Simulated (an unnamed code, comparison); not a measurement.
System: BiBr (base-centered monoclinic), space group C2/m (No. 12).

Method: density functional and related methods for the ideal system with static nuclei, beside a published experiment (unnamed code).

- method: PBEsol
- wave cutoff: 420 eV
- k mesh: 10x10x2

The measurement: bulk crystal.

What does the calculation give for the comparison of calculated and measured values of the lattice constant? The cases: a; b; c.

The mean deviation, computed less measured, is 0.20 Å and the mean absolute deviation 0.28 Å. The largest miss is that of a: 13.64 computed against 13.06 Å measured. The values, computed (measured): a 13.64 (13.06); b 4.21 (4.34); c 20.20 (20.06).

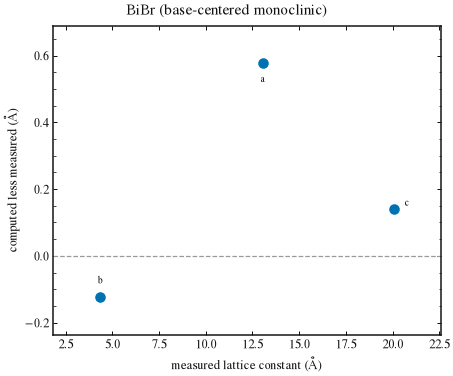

The deviations are plotted against the measured values.

Keep in mind: measured value quoted from an earlier experiment; about the measurement of a: literature crystal-structure value; measurement temperature not stated; same cell edge in the same C2/m setting; measurement temperature not stated, computed with static nuclei; about the measurement of b: literature crystal-structure value; measurement temperature not stated; same cell edge along the chains in the same C2/m setting; computed with static nuclei; about the measurement of c: literature crystal-structure value; measurement temperature not stated; same stacking repeat of two layers in the same C2/m setting; computed with static nuclei.

Notes kept with the whole set of runs made for this paper; some concern runs or levels that aren't shown here:
- Cells, moduli and phonons were computed without spin-orbit coupling.
- Plain PBE (with or without D3, U or spin-orbit coupling) is not among the levels shown.
- r2SCAN is not among the levels shown.

Cost: 4 of the runs behind this (unnamed code; inputs of 16 atoms) needed 3.1 s to 6.4 min of wall time each, on 8 threads of Arm Neoverse V1 or Intel Xeon Platinum 8488C (Sapphire Rapids). Of these: PBEsol single point, 10 s; PBEsol cell relaxation, 6.4 min. Launch command: `dft run input.yaml --threads 8 --pin off --max-ram 22528MiB --backend cpu --events-out ev --progress --plain --runs-dir out`. Each time covers all that its run computed. The hosts were shared with other jobs. The unnamed code was a development build.
